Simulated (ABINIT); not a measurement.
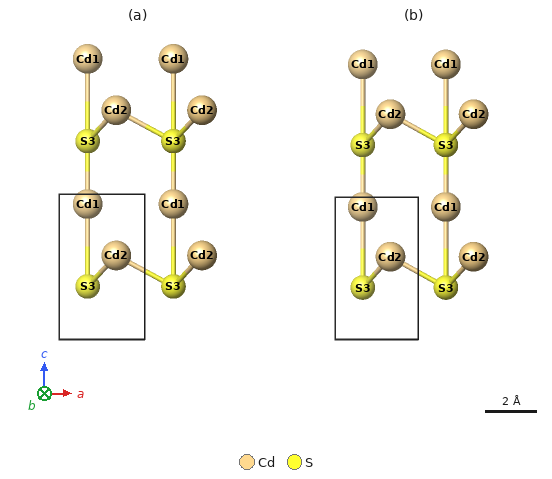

The structure of crystalline Cd₂S (set up in P3m1) before (left) and after (right) a relaxation, at one scale.

The picture is a ball-and-stick view of the cell of the calculation, repeated 2 × 1 × 2 with one cell outlined, seen along the b axis.

The run lets cell and atoms move.

These are results of Kohn-Sham DFT of a periodic cell, PBEsol, JTH PAW PBE v2.0 (ABINIT 10.8.3), not measurements.

Input file:
```
pp_dirpath "./"
pseudos "Cd.GGA_PBE-JTH.xml, S.GGA_PBE-JTH.xml"

acell 3*1.0 Angstrom
rprim
     3.9626700490     0.0000000000     0.0000000000
    -1.9813350245     3.4317729293     0.0000000000
     0.0000000000     0.0000000000     5.8091920000
ntypat 2
znucl 48 16
natom 3
typat 1 1 2
xred
     0.3333333333     0.6666666667     0.9327170000
     0.6666666667     0.3333333333     0.5787350000
     0.3333333333     0.6666666667     0.3657050000
chkprim 0
chksymtnons 0
tolsym 1.0e-6

ecut 22.0
pawecutdg 44.0
pawxcdev 0
pawovlp -1

kptopt 1
ngkpt 7 7 4
nshiftk 1
shiftk 0.0 0.0 0.0

ixc -116133

nband 19
occopt 3
tsmear 0.05 eV

nstep 100
tolvrs 1.0e-9

iomode 3
prtwf 0
prtden 0
prteig 0
prtebands 0
enunit 2
prtvol 2

ionmov 22
ntime 60
tolmxf 5.0e-5
optcell 2
dilatmx 1.08
ecutsm 0.5
```

Command:
```bash
abinit run.abi > log 2>&1
```

Summarise the run.

The run was cut off at its time limit before the relaxation converged, so the last structure is only a point on the way. Cd2 moves most relative to the cell: 0.014 Å along +c. Largest moves by element: Cd 0.014 Å, S 0.003 Å. The volume changes by −8.0 %, with a = b 3.963 → 3.839 Å (−3.1 %), c 5.809 → 5.698 Å (−1.9 %). Among the contacts that change: Cd1–S3 3.294 → 3.223 Å, Cd2–S3 2.601 → 2.535 Å, Cd1–S3 (another image) 2.515 → 2.475 Å. The space group stays P3m1 (No. 156). Over 9 geometry steps the energy falls by 19.3 meV per atom. Largest force component: 0.12 eV/Å at the start, 0.13 eV/Å at the end. Pressure: −3.09 GPa at the start and 0.29 GPa at the end. The run took 35 min on 1 thread of Arm Neoverse V2, with other jobs on the host, peak memory 0.21 GiB.

Limits of the set-up: without a dispersion correction the spacing of layers or molecules that only dispersion holds together is unreliable.
